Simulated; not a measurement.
AgAsSe₂: single-point calculation

The run: single-point calculation of AgAsSe₂ (R-3m, 4 atoms in the cell). Method and program: DFT, PBE0, plane waves, PAW.

The structure derives from an entry of the Crystallography Open Database. The run did not end well. The geometry comes from this level: r2SCAN. Figures and captions count atoms from 1; the log counts them from 0 in places.

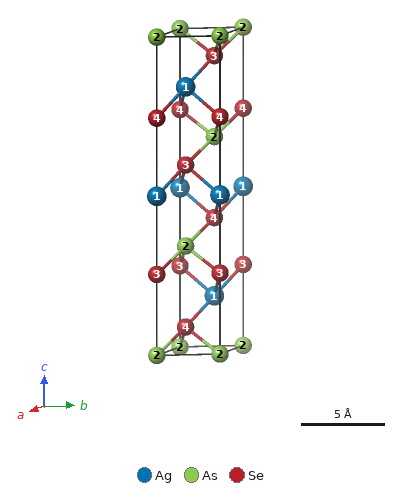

**Figure 1.** The structure (ball-and-stick view of the cell 3 times as large as that of the calculation, set on its symmetry axes, seen slightly off an axis; atoms are numbered from 1 in the order of the input).

### Input
```yaml
crystal:
  lattice:
    - [1.9473689157, 1.1243139676, 6.5298265202]
    - [-1.9473689157, 1.1243139676, 6.5298265202]
    - [0.0, -2.2486279355, 6.5298265202]
  atoms:
    - { symbol: Ag, position: [0.5, 0.5, 0.5] }
    - { symbol: As, position: [0.0, 0.0, 0.0] }
    - { symbol: Se, position: [0.254494724, 0.254494724, 0.254494724] }
    - { symbol: Se, position: [0.745505276, 0.745505276, 0.745505276] }
kpoints:
  mp_grid: { grid: [6, 6, 6] }
hamiltonian:
  xc: pbe0
scf:
  occupations: { method: fermi_dirac, width: 0.02 }
  n_extra_bands: 5
output:
  forces: true
  stress: true
  eigenvalues: true
  write_density: true
  write_potential: true
  elf: true
  volumetric_format: npy
```

Machine: 2 threads of an Arm (aarch64) CPU, shared host.

Launch command:
```bash
dft run input.yaml --threads 2 --pin off --max-ram 2211MiB --backend cpu --events-out ev --progress --plain --runs-dir out
```

### Log
```
Warning: output.stress: scf.convergence.dr2_threshold = 1e-7 eV (the SCF's general default) is looser than the 4e-10 eV advised for a printed stress (1e-10 eV for each atom of the cell: 4). What an SCF threshold leaves in a stress goes as its square root, and in the free energy as the threshold itself, and one threshold admits the most on a small cell: of the crystals measured, under no hybrid functional and no lock of the moments, on runs that ended without the residual-converged pass, on stresses that held no estimate of that error, the worst erred by over 100 MPa in a component at 1e-7 eV an atom and by under 5 at 1e-10. Set scf.convergence.dr2_threshold to 4e-10 eV or tighter. The threshold is an SCF's pass mark: one that does not reach it within its budget of iterations ends unconverged, or closes short of it on a stop that the run arms, and scf.convergence.dr2_threshold's page says what that costs each kind of run
Warning: output.stress: scf.exx.energy_threshold = 1e-6 eV is looser than the 4e-8 eV advised for a stress under a hybrid functional (1e-8 eV for each atom of the cell: 4). Every SCF of the exchange loop can meet its threshold on dr2 while the loop round them stops early: no threshold on dr2 bounds what that leaves in the stress. Set scf.exx.energy_threshold to 4e-8 eV or tighter. The threshold is the loop's pass mark: a loop that does not reach it within its budget of cycles ends unconverged, and scf.exx.energy_threshold's page has the law
basis.fft_grid_basis auto: the FFT boxes are laid along the combinations [[1, -1, 0], [0, 1, 0], [0, -1, 1]] of the cell's own vectors, 3.895, 6.906 and 3.895 Å long. The dense box has 27×48×27 points. Along the cell's own vectors, as sized, it would have 48×48×48, 3.16 times as many. Of the 12 symmetry operations that the crystal satisfies within crystal.symmetry.tolerance (time reversal apart; of a slab, those that keep its plane) the dense box along the cell's own vectors carries 12, and the one as laid loses 8 of those. basis.fft_grid_basis: typed keeps the cell's own vectors: state it where this run's energies or levels are differenced outside the engine with another run's, or held beside a run that keeps those vectors. Those combinations have planes normal to reciprocal vector 3, as the cell's own vectors have. Each planar average written beside output.write_density, output.write_potential has a row for each plane of the box: 27. The volumetric files lie along those combinations, not along the cell's own vectors: a cube or XSF file states them, and fields.json those of NumPy files.
scf.n_extra_bands = 5 over 33 filled bands (N_el = 66.0): the run solves 38 bands
Engine: dft, aarch64-unknown-linux-gnu
Pseudopotentials: kind: paw
Pseudopotential: Ag, paw, valence charge 19, recommended cutoff 420 eV (normal), Ag.paw
Pseudopotential: As, paw, valence charge 15, recommended cutoff 420 eV (normal), As.paw
Pseudopotential: Se, paw, valence charge 16, recommended cutoff 420 eV (normal), Se.paw
Functional definition: PBE0
  parameter a = 0.25
  parameter kappa = 0.804
  parameter beta = 0.06672455060314922
  exchange = (1 - a)*pbe_x(kappa = kappa, mu = beta*pi^2/3) + a*exact_x
  correlation = pbe_c(beta = beta)
Crystal: 4 atoms, lattice volume = 85.781 Å³
Basis set: ecut = 420 eV, 1725 PW (Γ), FFT grids on a1−a2, a2, −a2+a3, exchange–correlation on 54×96×54 points (8 copies of the dense FFT grid, shifted against one another)
Bands: 38, of which v1, the nominal top of the filled ones, is band 33 counted from 1 (32 counted from 0)
Symmetry: 12 space group operations
Space group: R-3m (ITA 166), of the structure as read, at distance tolerance 4.4e-5 Å
k-points: 32 of 216
Non-local potential: Ag, projectors of the file, l = 0: 3, l = 1: 2, l = 2: 2, l = 3: 1
Non-local potential: As, projectors of the file, l = 0: 2, l = 1: 2, l = 2: 3, l = 3: 1
Non-local potential: Se, projectors of the file, l = 0: 2, l = 1: 2, l = 2: 3, l = 3: 1
PAW form: soft (Blöchl's): semilocal exchange-correlation on the pseudo side does not see the compensation charge
PAW frozen core: Ag, regenerated for the run's functional, and the local potential with it (the file was generated under x = pbe(κ = 0.804, μ = 0.2195149727645171), c = pbe(β = 0.06672455060314922))
PAW frozen core: As, regenerated for the run's functional, and the local potential with it (the file was generated under x = pbe(κ = 0.804, μ = 0.2195149727645171), c = pbe(β = 0.06672455060314922))
PAW frozen core: Se, regenerated for the run's functional, and the local potential with it (the file was generated under x = pbe(κ = 0.804, μ = 0.2195149727645171), c = pbe(β = 0.06672455060314922))
PAW one-centre angular grid: Ag, 590 points (default); XC on 64 Gauss nodes
PAW one-centre angular grid: As, 590 points (default); XC on 64 Gauss nodes
PAW one-centre angular grid: Se, 590 points (default); XC on 64 Gauss nodes
Initial density: superposition of atomic densities (neutral atoms: chi_scale 0, normalization atom), corrected by the library's trained network
Initial wavefunctions: pseudopotential atomic-orbital guess
Functional: x = pbe(κ = 0.804, μ = 0.2195149727645171), c = pbe(β = 0.06672455060314922), warm-up for x = 0.75 pbe(κ = 0.804, μ = 0.2195149727645171) + 0.25 exact, c = pbe(β = 0.06672455060314922)
SCF iter   1: F=—  HF=-23385.091156 eV  |F-HF|=—  |Δ(HF+E_count)|=         —  Δρ=1.59e-3  dr2=5.77e-3  ethr=1.77e-3  ⟨swp⟩=6.7  Hψ=4559  notcnv=0
preconditioner: auto → Kerker (q_TF=auto, 2.612 Å⁻¹)  [metal: Δε(μ)=0.023 eV  Ē_g=8.639 eV  σ=0.020 eV  W_gap=0.27  n_scr=28 (ndim 8)  ℏωp=21.2 eV  f_vac=0.017  D(μ)=1.56/eV (n_scr^D=2)]
SCF iter   2: F=—  HF=-23385.090938 eV  |F-HF|=—  |Δ(HF+E_count)|=   2.18e-4  Δρ=8.62e-4  dr2=1.93e-3  ethr=8.74e-6  ⟨swp⟩=3.3  Hψ=2630  notcnv=0
SCF iter   3: F=—  HF=-23385.090875 eV  |F-HF|=—  |Δ(HF+E_count)|=   6.30e-5  Δρ=3.17e-4  dr2=3.74e-4  ethr=2.92e-6  ⟨swp⟩=3.7  Hψ=2500  notcnv=0  defer=2
SCF iter   4: F=—  HF=-23385.090857 eV  |F-HF|=—  |Δ(HF+E_count)|=   1.72e-5  Δρ=1.70e-4  dr2=5.20e-5  ethr=5.67e-7  ⟨swp⟩=4.0  Hψ=3063  notcnv=0
SCF iter   5: F=—  HF=-23385.090852 eV  |F-HF|=—  |Δ(HF+E_count)|=   5.79e-6  Δρ=5.61e-5  dr2=9.26e-6  ethr=7.88e-8  ⟨swp⟩=3.0  Hψ=2785  notcnv=0
SCF iter   6: F=—  HF=-23385.090851 eV  |F-HF|=—  |Δ(HF+E_count)|=   8.75e-7  Δρ=3.49e-5  dr2=2.33e-6  ethr=1.40e-8  ⟨swp⟩=3.0  Hψ=2911  notcnv=0
SCF iter   7: F=—  HF=-23385.090851 eV  |F-HF|=—  |Δ(HF+E_count)|=   2.71e-7  Δρ=1.32e-5  dr2=2.44e-7  ethr=3.53e-9  ⟨swp⟩=3.0  Hψ=2729  notcnv=0
SCF iter   8: F=—  HF=-23385.090851 eV  |F-HF|=—  |Δ(HF+E_count)|=   8.35e-9  Δρ=6.57e-6  dr2=4.91e-8  ethr=3.70e-10  ⟨swp⟩=3.0  Hψ=2746  notcnv=0
SCF iter   9: F=—  HF=-23385.090851 eV  |F-HF|=—  |Δ(HF+E_count)|=   3.06e-9  Δρ=3.41e-6  dr2=1.46e-8  ethr=7.44e-11  ⟨swp⟩=3.1  Hψ=2715  notcnv=0
SCF iter  10: F=—  HF=-23385.090851 eV  |F-HF|=—  |Δ(HF+E_count)|=   2.22e-9  Δρ=1.05e-6  dr2=1.65e-9  ethr=2.22e-11  ⟨swp⟩=3.0  Hψ=2430  notcnv=0
iter 11 solved again at ethr=1.00e-12 eV; its pass at ethr=2.50e-12 eV (dr2=4.35e-11 eV) is discarded
SCF iter  11: F=-23385.090851 eV  HF=-23385.090851 eV  |F-HF|=2.91e-11  |Δ(HF+E_count)|=  7.60e-10  Δρ=2.21e-7  dr2=4.35e-11  ethr=1.28e-12 (applied; sched 1.00e-12)  ⟨swp⟩=2.0  Hψ=5339  notcnv=0
SCF 1 converged in 11 iterations: F = -23385.090851 eV  dr2 = 4.35e-11
```

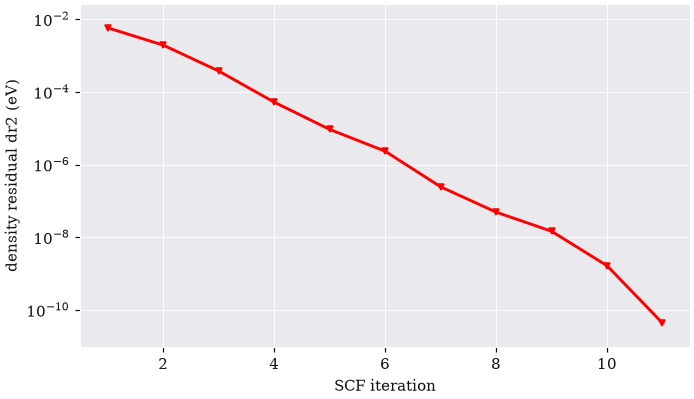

**Figure 2.** Convergence of the self-consistent field: density residual dr2 against the SCF iteration. The run ended after 11 iterations.

```
  greatest PAW one-centre occupation: 1.000 electrons in one spin orbital (limit 2), on the Ag atom at site 0 (counted from 0), in its partial waves of l = 0
```

### What the run reported

- outcome: stopped at the time limit
- space group (tolerance 0.01 Å): R-3m (166)
- wall time: 16 min
- peak memory: 0.05 GiB

The run was cut off by its time limit, so the output is incomplete. The program warns: the exchange loop's threshold is looser than advised for the stress; the SCF threshold is looser than advised for the printed stress.
